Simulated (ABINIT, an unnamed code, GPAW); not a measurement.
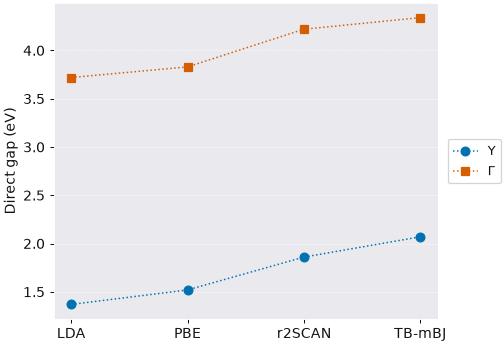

Direct gap at each named k point, by several methods on one cell of InSe, space group C2/m, 4 atoms in the primitive cell; a = 6.18 Å, b = 6.18 Å, c = 5.07 Å, α = 108.68°, β = 108.68°, γ = 38.85°. All runs are without spin-orbit coupling and carry no moments. In reduced coordinates of the cell that was run, Y is (0, 0, −0.5). The smallest gap is indirect or lies off these points.

Q: How do the methods rank at Y?

A: From low to high: LDA 1.37, PBE 1.52, r2SCAN 1.86, TB-mBJ 2.07 eV.

| method | program | Y (eV) | Γ (eV) |
| --- | --- | --- | --- |
| LDA | unnamed-code LAPW | 1.37 | 3.72 |
| PBE | unnamed-code LAPW | 1.52 | 3.83 |
| r2SCAN | ABINIT | 1.86 | 4.22 |
| TB-mBJ | GPAW | 2.07 | 4.34 |

Settings. LDA: all-electron LAPW, 7×7×6 k mesh, Fermi-Dirac smearing of 0.05 eV (unnamed code). PBE: all-electron LAPW, 7×7×6 k mesh, Fermi-Dirac smearing of 0.05 eV (unnamed code). r2SCAN: JTH PAW PBE v2.0, 4×4×4 k mesh, 707 eV cutoff, Fermi-Dirac smearing of 0.05 eV (ABINIT 10.8.3 (patched build)). TB-mBJ: GPAW PAW data sets for LDA (gpaw-data 1.2.1), 6×6×4 k mesh, 600 eV cutoff, Fermi-Dirac smearing of 0.05 eV (GPAW 26.7.0).

These are four of the 5 methods that were run on this cell. Runs that lie over 0.07 eV from the median of the programs for their method weren't drawn. The runs come from different programs and meshes, which adds differences of its own. Spin-orbit coupling is left out, which matters for In and Se. The cell comes from a database of computed structures, and whether it is the stable form of this composition wasn't checked. LDA, GGA and most meta-GGA functionals understate gaps. r2SCAN and TB-mBJ: the PAW data sets were made with another functional. TB-mBJ: this is a model potential built to give gaps, with no total energy. Over all k points computed the smallest gap is 1.00 eV in LDA, 1.14 eV in PBE, 1.53 eV in r2SCAN and 1.73 eV in TB-mBJ, and a mesh with an odd division can miss a smaller one.

Wall time of the runs with 4 atoms in the input: PBE single point in the unnamed code, 28 s on 2 threads; LDA single point in the unnamed code, 33 s on 2 threads. They ran on various Arm Neoverse and Intel Xeon processors. The hosts were shared, so the times are rough. The unnamed code was a development build.
